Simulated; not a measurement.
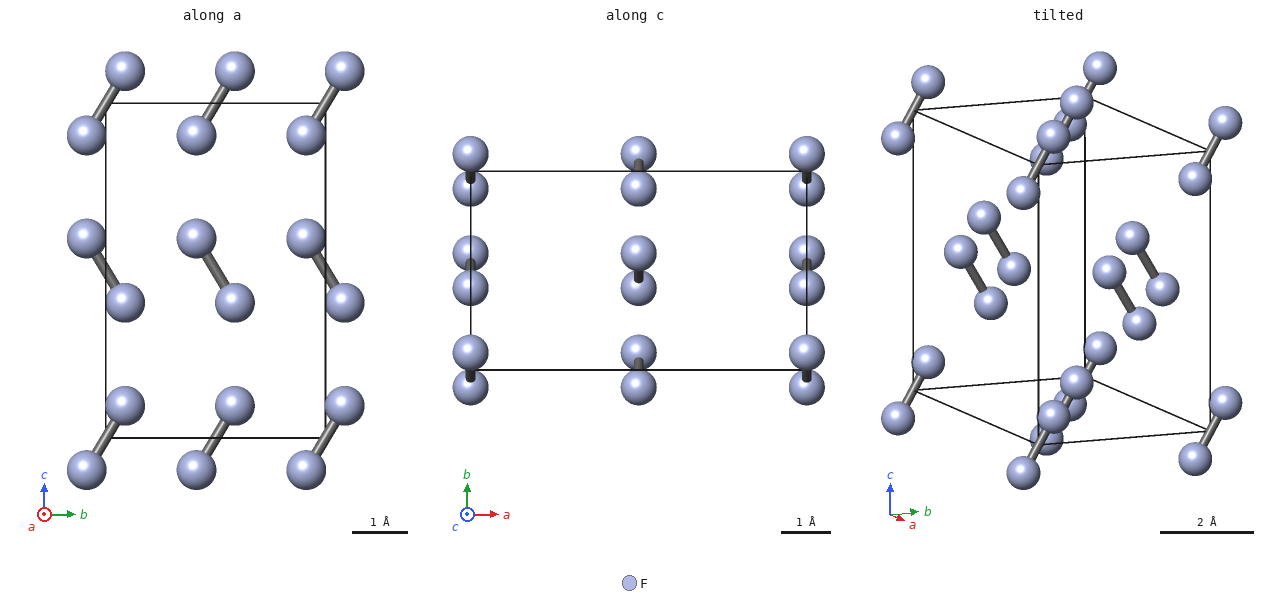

Structure drawing (ball-and-stick), viewed along the a axis, along the c axis and slightly off an axis. The frame is the conventional unit cell; atoms at its boundary are shown with their periodic copies. Finite groups of bonded atoms are drawn whole.

Edges and angles: a = 6.87 Å, b = 4.06 Å, c = 6.18 Å, α = 90.00°, β = 90.00°, γ = 90.00°.

Bond cut-offs: F–F up to 1.59 Å (cut-off distances).

Q: Count the atoms in the cell.

A: 8 (fluorine), counting shared atoms by their share.

Q: Identify the space group.

A: Cmce (No. 64), with F on 8f.

Q: Describe the environment of the F atoms.

A: Each F has one F at about 1.4 Å.

The cell started as a structure listed in the Materials Project. The cell was then strained or its atoms displaced on purpose. The program was used for an electronic-structure calculation on it.

Run time: the PBEsol single point behind this (4 atoms in its input) needed 1.8 s of wall time on one thread (processor not recorded). The program was a development build.
